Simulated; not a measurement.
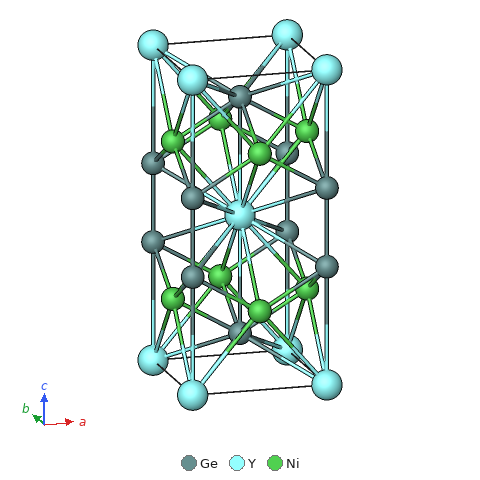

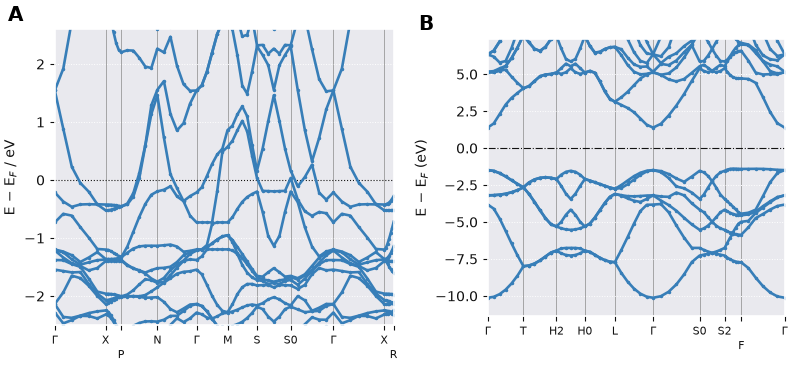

The first picture shows a structure, the second two computed band structures of different materials (energies from the Fermi level, put mid-gap where there is a gap). The structure was calculated with DFT with r2SCAN, PAW plane waves, no spin polarisation.

Q: Which plot belongs to the structure shown?

A: A. The structure is YNi2Ge2, space group I4/mmm, 5 atoms in the cell, and the calculation gives a metal. The other plot: B is AlH3, space group R-3c, 8 atoms in the cell, a database entry, rescaled (r2SCAN, gap 2.8 eV).

Run times: of two timed runs behind this (inputs of 5 to 8 atoms), the shorter needed 63 s of wall time and the longer 68 s, on one thread (processor not recorded). The program was a development build.
